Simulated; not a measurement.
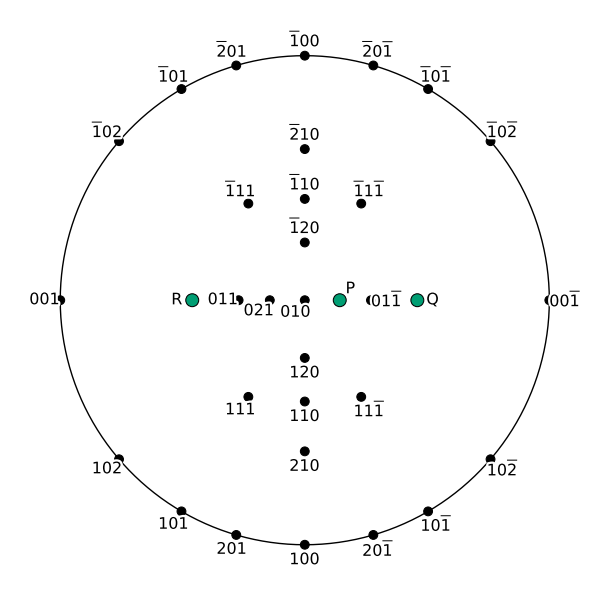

For RbAlF₄, a calculation's input that goes back to an entry of the Crystallography Open Database (an earlier step may have relaxed or displaced it): stereographic projection of plane normals (upper hemisphere) centred on (0 1 0). The drawing is computed from the coordinates (standard cell, symmetry found to 0.002 Å).

a = 3.659 Å, b = 3.659 Å, c = 6.266 Å, α = 90.00°, β = 90.00°, γ = 90.00°.

Question: Index the poles marked P, Q, R.

Answer: P is (0 2 −1), 16.3° from the centre; Q is (0 1 −2), 49.4° from the centre; R is (0 1 2), 49.4° from the centre.

Question: What is the angle between the normals of (0 1 0) and (1 0 −1), and what are their d_hkl = 1/|g|?

Answer: 90.0°; d = 3.659 Å and 3.160 Å.

The r2SCAN single point behind this took 2.8 min of wall time on one thread of Intel Xeon at 2.5 GHz (Skylake/Cascade Lake). Shared host; development build.
